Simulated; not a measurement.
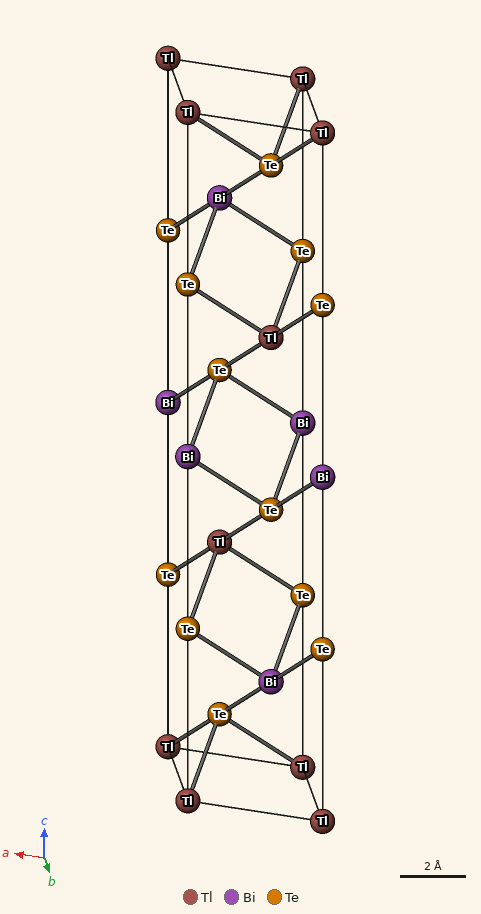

The crystal in a ball-and-stick representation, seen from a general direction. One conventional unit cell is framed, with atoms on its boundary repeated.

### Find the formula by counting the atoms in the cell.

TlBiTe2. The cell holds 3 Tl, 3 Bi, 6 Te, counting shared atoms by their share.

### State the lattice type.

Rhombohedral (trigonal R) lattice; the crystal system is trigonal.

### Which space group does it belong to?

R-3m (No. 166), with Tl on 3a, Bi on 3b and Te on 6c.

### Which prototype does it follow?

Α-NaFeO₂ type.

### Does the bonding give isolated units, chains, sheets or a framework?

The bonds build a three-dimensional framework.

It goes back to a structure as deposited in the Crystallography Open Database. Earlier steps of the study may have refined or changed the cell and positions. An electronic-structure calculation with the program was run on it.

At this level of theory the cell isn't at rest (force components up to 0.8 eV/Å), so its distances can differ from those at equilibrium, the more so the softer the solid.

Cost: the PBEsol single point behind this (4 atoms in its input) took 49 s on one thread (processor not recorded). The program was a development build.
